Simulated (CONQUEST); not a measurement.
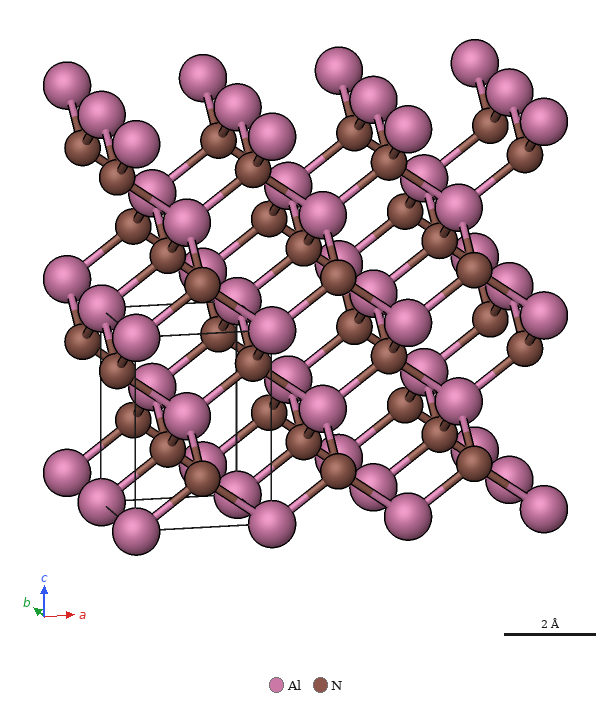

The input geometry (ball-and-stick view of the cell of the calculation, repeated 3 × 2 × 2, seen slightly off an axis). Near neighbours in the crystal (not all of them lie inside the picture): Al has 4 N at 1.86 to 1.94 Å; N has 4 Al at 1.86 to 1.94 Å.

## Single-point calculation, with input and output: AlN

- system: AlN (4 atoms in the cell)
- method: Kohn-Sham DFT of a periodic cell, PBE, PseudoDojo NC PBE, no spin polarisation (CONQUEST 1.3)

The structure derives from a Materials Project entry. It belongs to a series of runs on one base structure; here: atoms moved at random by about 0.05 A.

### Output
```
Simulation cell dimensions:     5.8367 a0 x     5.8367 a0 x     8.2543 a0

      Atomic coordinates (a0)
         Atom         X         Y         Z  Species
            1    0.0494    0.0185    8.2311        1
            2    2.9677    2.9368    4.1039        1
            3    2.8827    5.8121    2.0801        2
            4    5.8011    2.8938    6.2072        2

         Monkhorst-Pack mesh:   9 x   9 x   6 gamma-centred
        This calculation includes non-local pseudopotentials,
         with a maximum core radius of      8.23709393

    Job title: AlN
    Job to be run: static calculation

    Ground state search:
      Support functions represented with PAO basis
      1:1 PAO to SF mapping
      Non-spin-polarised electrons
      Solving for the K matrix using diagonalisation
      Using Fermi-Dirac smearing

    Integration grid size:     48 x   48 x   72

    Integration grid spacing:  0.122 a0 x 0.122 a0 x 0.115 a0

    Number of species:  2
    --------------------------------------------------------
    |   #  mass (au)  Charge (e)  SF Rad (a0)  NSF  Label  |
    --------------------------------------------------------
    |   1     26.980       3.000        8.390   13  Al     |
    |   2     14.010       5.000        5.715   13  N      |
    --------------------------------------------------------
          SCF tolerance:                 0.00000100
          SCF iterations:               100

    The functional used will be GGA PBE96

           radial cut-off to be used is taken to be max PAO cut-off radius for this species:    8.237094

           greatest ang. mom. for making density from PAOs:  2

           radial cut-off to be used is taken to be max PAO cut-off radius for this species:    5.483972

           greatest ang. mom. for making density from PAOs:  2
    Minimum blocs/proc is     2592. Maximum blocs/proc is     2592
    set_atom_dens: In set_atomic_density, electrons :      16.000000000000
 matrix_size & matrix_size_padH =           52          52

    Screened ion int: energy:     -16.850308669433 Ha

    new_SC_potl: Starting.  Tolerance:  0.10000E-05

    PulayMixSC: Starting Pulay mixing, A_up =  0.500 A_dn =  0.500
    PulayMixSC: Spin non-polarised calculation.
          Harris-Foulkes Energy            :       -25.702968605679992 Ha
          (TS=0 as O(N) or entropic contribution is negligible)
          DFT Total Energy                 :       -25.315867607306970 Ha
          Total number of electrons        :        15.999999999999750
    PulayMixSC: Pulay iteration     1 residual:              0.18401E-01
          Harris-Foulkes Energy            :       -25.570457163798697 Ha
          (TS=0 as O(N) or entropic contribution is negligible)
          DFT Total Energy                 :       -25.527032724444311 Ha
          Total number of electrons        :        16.000011013599782
    PulayMixSC: Pulay iteration     2 residual:              0.85034E-02
          Harris-Foulkes Energy            :       -25.554207860917856 Ha
          (TS=0 as O(N) or entropic contribution is negligible)
          DFT Total Energy                 :       -25.554013394045043 Ha
          Total number of electrons        :        16.000013264941423
    PulayMixSC: Pulay iteration     3 residual:              0.23518E-02
          Harris-Foulkes Energy            :       -25.554132986946641 Ha
          (TS=0 as O(N) or entropic contribution is negligible)
          DFT Total Energy                 :       -25.554131329552941 Ha
          Total number of electrons        :        16.000019460138365
    PulayMixSC: Pulay iteration     4 residual:              0.14271E-03
          Harris-Foulkes Energy            :       -25.554131811446553 Ha
          (TS=0 as O(N) or entropic contribution is negligible)
          DFT Total Energy                 :       -25.554131880497465 Ha
          Total number of electrons        :        16.000019124224494
    PulayMixSC: Pulay iteration     5 residual:              0.13864E-04
          Harris-Foulkes Energy            :       -25.554131895581747 Ha
          (TS=0 as O(N) or entropic contribution is negligible)
          DFT Total Energy                 :       -25.554131895248226 Ha
          Total number of electrons        :        16.000019181105770
    PulayMixSC: Pulay iteration     6 residual:              0.42148E-05
          Harris-Foulkes Energy            :       -25.554131897075642 Ha
          (TS=0 as O(N) or entropic contribution is negligible)
          DFT Total Energy                 :       -25.554131896916886 Ha
          Total number of electrons        :        16.000019186122387
    PulayMixSC: Pulay iteration     7 residual:              0.51663E-06
    PulayMixSC: Reached SCF tolerance of  0.51663E-06 after      7 iterations
      | Number of electrons      =        16.000019
      |* band energy as 2Tr[K.H] =        -8.179731173453632 Ha
      |  screened ion-ion energy =       -16.850308669433236 Ha
      |  Ha correction           =        -1.255443625279489 Ha
      |  XC correction           =         0.731361127196407 Ha
      |* Harris-Foulkes energy   =       -25.554131897075642 Ha
      |* DFT total energy        =       -25.554131896916886 Ha
      |  estimated accuracy      =        -0.000000000158757 Ha

    force: Forces on atoms (Ha/a0)
    force:  Atom   X              Y              Z
    force:     1  -0.0121129891  -0.0072261250   0.0053455688
    force:     2  -0.0121129891  -0.0072261250   0.0053455688
    force:     3   0.0123089862   0.0074992272  -0.0053232106
    force:     4   0.0123089862   0.0074992272  -0.0053232106

    force: Maximum force :        0.01230899(Ha/a0) on atom         4 in x direction
    force: Force Residual:        0.01522502 Ha/a0
    force: Total stress:         -6.28187945     0.21728141    -3.15202193 GPa
                             0.21728141    -9.13856324     1.86031287
                            -3.15202193     1.86031287    -7.87270804
    force: Average pressure:      7.76438358 GPa

    force: Finished force
    get_E_and_F: Change in energy during last step of electronic optimisation: -0.14939E-08

    BIBLIOGRAPHY: Please consider citing the following references in the conquest.bib file

    CONQUEST:         Bowler2002pt, Miyazaki2004, Nakata2020
    Basis:            Bowler2019
    DM:               Bowler:2006xr
    Pseudopotentials: Hamann2013, Bowler2019
    XC functional:    Perdew1996
```

### File coords.dat
```
    5.8366710591     0.0000000000     0.0000000000
    0.0000000000     5.8366710591     0.0000000000
    0.0000000000     0.0000000000     8.2542993708
4
  0.0084560000   0.0031650000   0.9971880000 1 T T T
  0.5084560000   0.5031650000   0.4971880000 1 T T T
  0.4939000000   0.9957980000   0.2519960000 2 T T T
  0.9939000000   0.4957980000   0.7519960000 2 T T T
```

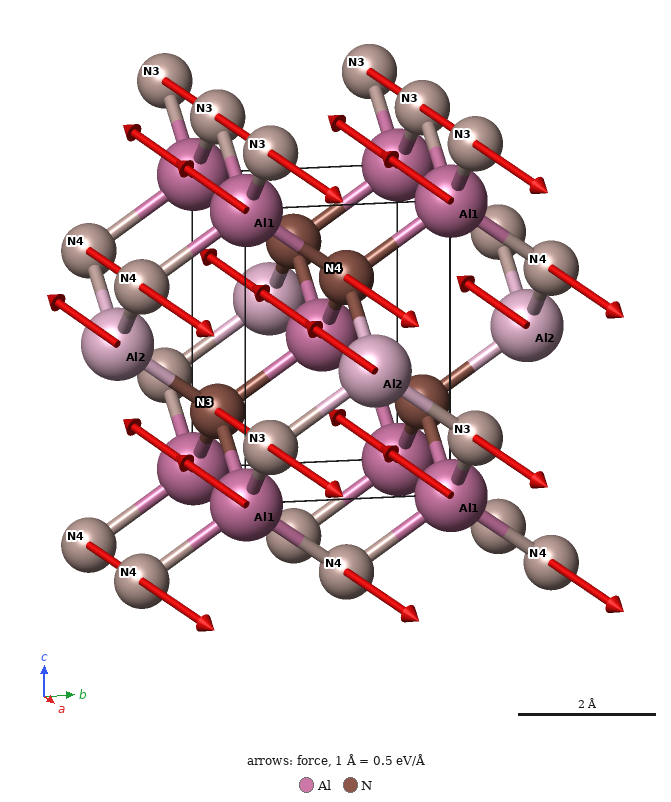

Forces on the atoms as red arrows (ball-and-stick view of the cell of the calculation, seen slightly off an axis; neighbours outside the cell are drawn fainter; atoms are numbered from 1 in the order of the input). The largest act on N3, N4 (0.79 eV/Å); Al1, Al2 (0.78 eV/Å). The geometry is not a stationary point of this energy.

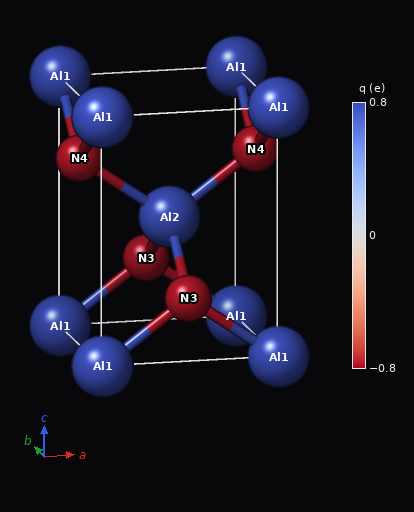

Mulliken charges, as the colour of each atom (ball-and-stick view of the cell of the calculation, seen slightly off an axis; atoms are numbered from 1 in the order of the input). By element: Al +0.77 and N −0.77 e.

The run was set up as follows.

### Input
```
IO.Title AlN
IO.Coordinates coords.dat
IO.FractionalAtomicCoords T
IO.Iprint 2
IO.Iprint_init 1
General.NumberOfSpecies 2
General.PseudopotentialType hamann
AtomMove.TypeOfRun static
AtomMove.FullStress T
Grid.GridCutoff 300
DM.SolutionMethod diagon
Diag.MPMesh T
Diag.GammaCentred T
Diag.MPMeshX 9
Diag.MPMeshY 9
Diag.MPMeshZ 6
Diag.kT 0.00183747
minE.SCTolerance 1e-6
SC.MaxIters 100
IO.AtomChargeOutput T
%block ChemicalSpeciesLabel
1 26.980 Al
2 14.010 N
%endblock
```

Launch command:
```bash
Conquest
```

### Results in brief

```tsv
quantity	value
outcome	converged
space group (tolerance 0.01 Å)	Cm (8)
electrons treated	16
free energy	−695.3634 eV
Fermi energy	−7.730 eV
gap on the k-point mesh	3.11 eV
pressure	7.76 GPa
largest force (length of the vector)	0.790 eV/Å
hardware	1 thread of Intel Xeon @ 2.90GHz (Ice Lake), 64 GiB of memory available, shared host
wall time	3.2 min
peak memory	1.8 GiB
```

### Remarks

The cell is under a pressure of 7.8 GPa at this level, so it is not at its equilibrium volume.
